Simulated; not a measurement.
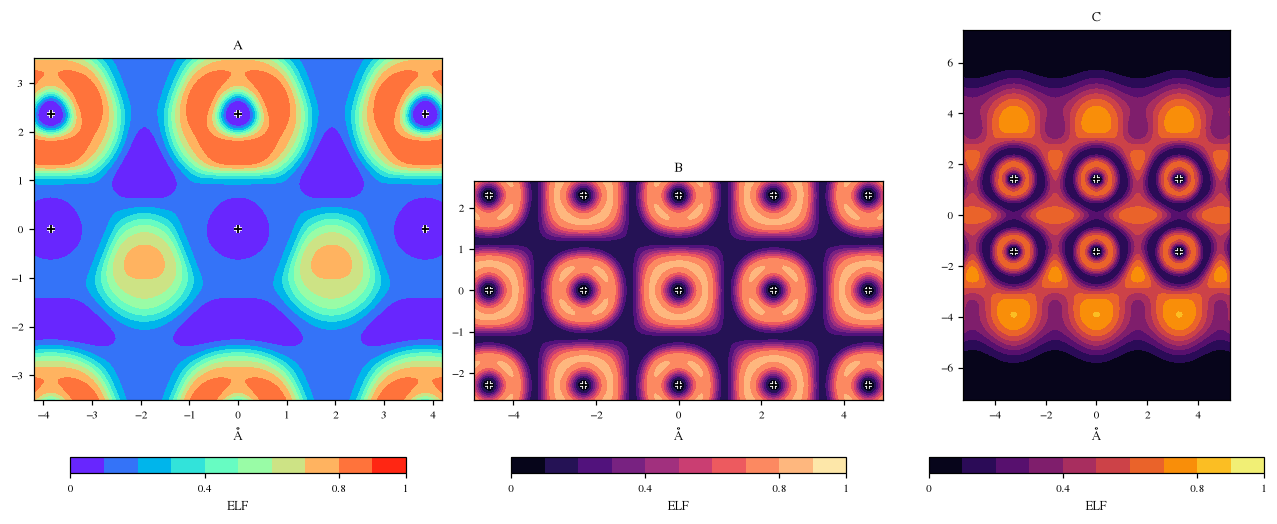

The ELF of 3 systems, each on a plane through atoms (crosses mark nuclei in the plane).

The calculation used DFT PBE, scalar-relativistic, plane waves, PAW.

System 1: ZrN, the (001) plane of the conventional cell. Space group Fm-3m; computed without spin polarisation.

System 2: ZnS, the (100) plane of the conventional cell. Space group P6₃mc; a cell that goes back to a database of computed crystals (as listed there, or changed since), not necessarily the ambient phase.

System 3: Ti (slab), the (100) plane of the calculation cell, a cut from vacuum to vacuum. Relaxed with some atoms or directions held in place (force components of up to 0.7 eV/Å remain); computed without spin polarisation.

```
Ti
1.0
    19.53303    0.00000    0.00000
     0.00000    3.25551    0.00000
     0.00000    0.00000   18.51101
Ti
27
Direct
  0.00000 0.00000 0.08103
  0.08333 0.50000 0.16897
  0.16667 0.00000 0.08103
  0.25000 0.50000 0.16897
  0.33333 0.00000 0.08103
  0.41667 0.50000 0.16897
  0.50000 0.00000 0.08103
  0.58333 0.50000 0.16897
  0.66667 0.00000 0.08103
  0.75000 0.50000 0.16897
  0.83333 0.00000 0.08103
  0.91667 0.50000 0.16897
  0.98661 0.00000 0.26068
  0.08035 0.50000 0.32304
  0.16667 0.00000 0.24949
  0.25298 0.50000 0.32304
  0.34673 0.00000 0.26068
  0.42624 0.50000 0.34858
  0.50102 0.00000 0.25477
  0.58722 0.50000 0.33235
  0.66667 0.00000 0.24815
  0.74611 0.50000 0.33235
  0.83232 0.00000 0.25477
  0.90709 0.50000 0.34858
  0.00781 0.00000 0.41222
  0.16667 0.00000 0.40516
  0.32552 0.00000 0.41222
```

Match each panel to its system.

Panel A is system 2, ZnS: the plane holds Zn and S. Zn–S (2.36 Å): the ELF peaks at about 0.90 in the valence shell of S, 0.9 Å from its nucleus, and is about 0.55 at the midpoint. Panel B is system 1, ZrN: the plane holds Zr and N. Zr–N (2.30 Å): the ELF peaks at about 0.80 in the valence shell of N, 0.7 Å from its nucleus, and drops to about 0.15 between the two atoms: no localised pair shows between them. Panel C is system 3, Ti: the plane holds Ti.

Wall times: PBE cell relaxation (2 runs, 2 to 4 atoms), 35 to 39 s each on one thread; PBE relaxation (27 atoms), 13 min on 4 threads. They ran on various Arm Neoverse and Intel Xeon processors. Launch command of the longest: `dft run input.yaml --threads 4 --pin off --max-ram 9216MiB --backend cpu --events-out ev --progress --plain --runs-dir out`. Each time covers all that its run computed. The hosts were shared, so the times are rough. The program was a development build.
